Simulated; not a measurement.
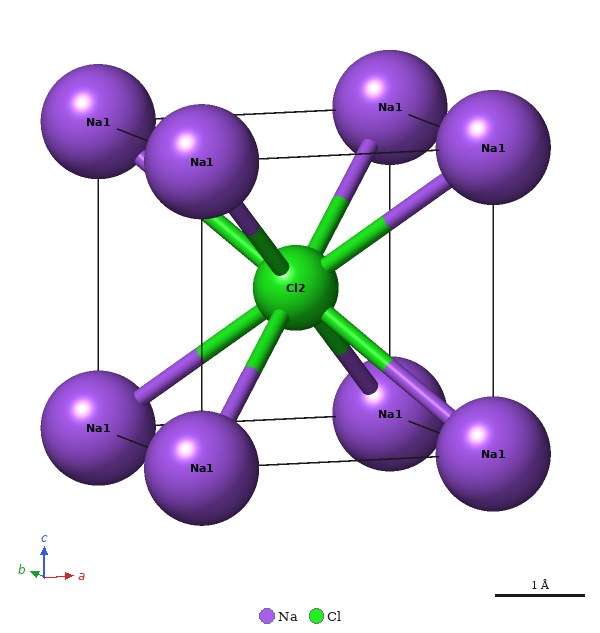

This is a symmetric starting cell of NaCl. The picture is a ball-and-stick view of the cell of the calculation, seen slightly off an axis.

Computed with DFT r2SCAN, scalar-relativistic, plane waves, PAW. Set-up: plane-wave cutoff 500 eV; k-point mesh 6 × 6 × 6; occupations gaussian; smearing width 0.02 eV; no spin polarisation.

Now this is done to it. All lengths are scaled by +4.5 % (volume +14.2 %), the atoms keeping their fractional coordinates. No relaxation follows. The starting cell wasn't computed here and needn't be at equilibrium, so the pressure needn't be due to the change alone.

Q: Predict the response.

A: The pressure is −3.3 GPa (not all of it need come from the change, since the unchanged cell can be under pressure at this level too). All forces vanish by symmetry. Near-neighbour distances before and after: Cl–Na 3.033 → 3.170 Å. The space group stays Pm-3m (No. 221).

The changed structure in the same view:

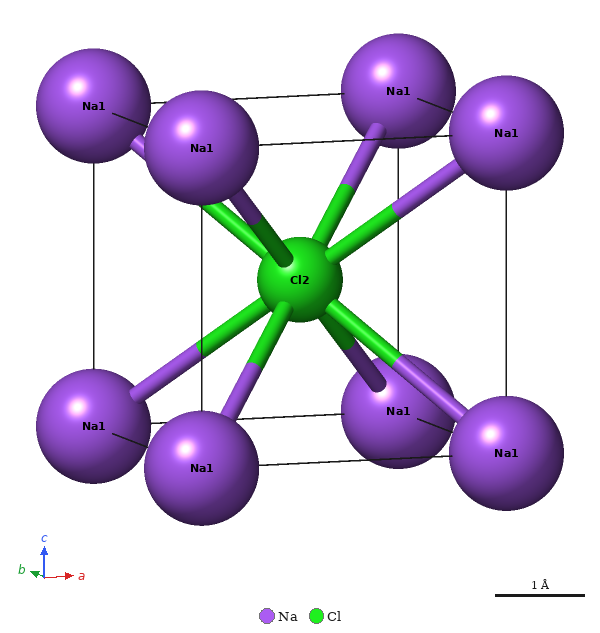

The r2SCAN single point behind this (2 atoms in its input) took 3.2 s (wall time) on one thread (processor not recorded). The program was a development build.
